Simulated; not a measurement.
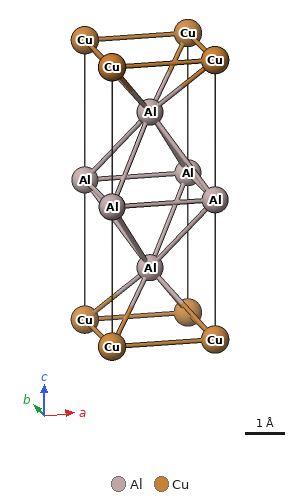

Normal modes of a crystal of Al3Cu, space group P4/mmm (No. 123), at the zone centre. Style: ball-and-stick. Shown: the cell of the calculation, slightly off an axis.

Level of theory: DFT PBEsol, scalar-relativistic, plane waves, PAW.

Input
```yaml
crystal:
  lattice:
    - [2.7859707303, 0.0, 0.0]
    - [0.0, 2.7859707303, 0.0]
    - [0.0, 0.0, 7.5697807182]
  atoms:
    - { symbol: Al, position: [0.0, 0.0, 0.5] }
    - { symbol: Al, position: [0.5, 0.5, 0.2213906882] }
    - { symbol: Al, position: [0.5, 0.5, 0.7786093118] }
    - { symbol: Cu, position: [0.0, 0.0, 0.0] }
basis:
  ecutwfc: 420
kpoints:
  mp_grid: { grid: [16, 16, 6] }
hamiltonian:
  xc: pbesol
scf:
  occupations: { method: fermi_dirac, width: 0.15 }
output:
  eigenvalues: true
phonons:
  method: dfpt
  eigenvectors: true
  qmesh: [4, 4, 1]
  temperatures: { t_max: 1000, t_step: 100 }
  qpath:
    path:
      - [[0.0, 0.0, 0.0], [0.0, 0.5, 0.0], [0.5, 0.5, 0.0], [0.0, 0.0, 0.0], [0.0, 0.0, 0.5], [0.0, 0.5, 0.5], [0.5, 0.5, 0.5], [0.0, 0.0, 0.5]]
      - [[0.0, 0.5, 0.0], [0.0, 0.5, 0.5]]
      - [[0.5, 0.5, 0.0], [0.5, 0.5, 0.5]]
    npoints: 8
```

Run as
```bash
dft run input.yaml --threads 2 --pin off --max-ram 6144MiB --backend cpu --events-out ev --progress --plain --runs-dir out
```

The frequencies depend somewhat on the k-mesh and the smearing.

> Which optical modes does it have, at what frequencies, and is it stable there?

The calculation's cell holds 4 atoms, so there are 9 optical modes, in 6 levels. The optical modes span 2E_u + E_g + 2A₂u + A₁g. No level is unstable.

```
level  symmetry  frequency (cm⁻¹)         activity
    1       E_u                97  infrared-active
    2       E_g               168     Raman-active
    3       A₂u               197  infrared-active
    4       E_u               206  infrared-active
    5       A₁g               251     Raman-active
    6       A₂u               295  infrared-active
```

In this calculation the crystal has no gap, so free carriers would screen its infrared response.

The displacement patterns (one member of each degenerate set):

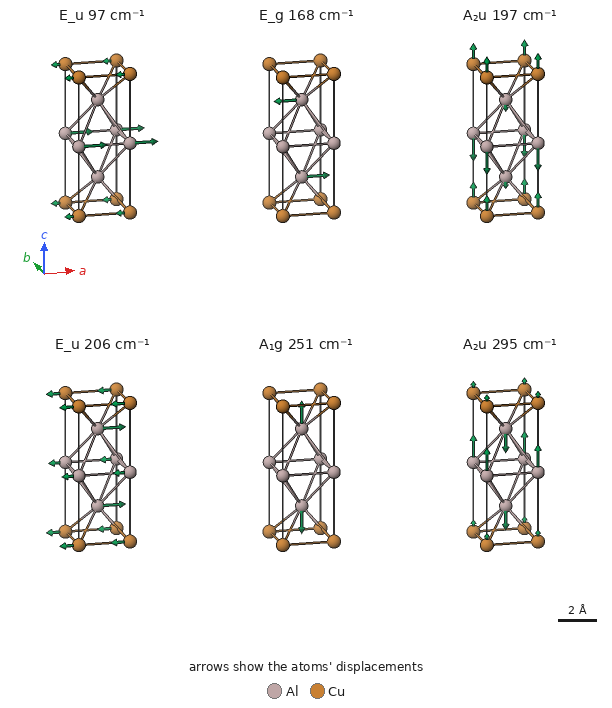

Cost: the PBEsol phonon run behind this needed 18 min of wall time on 2 threads of Arm Neoverse V1, with a peak memory of 3 GiB. The host was shared, so the time is rough. The program was a development build.
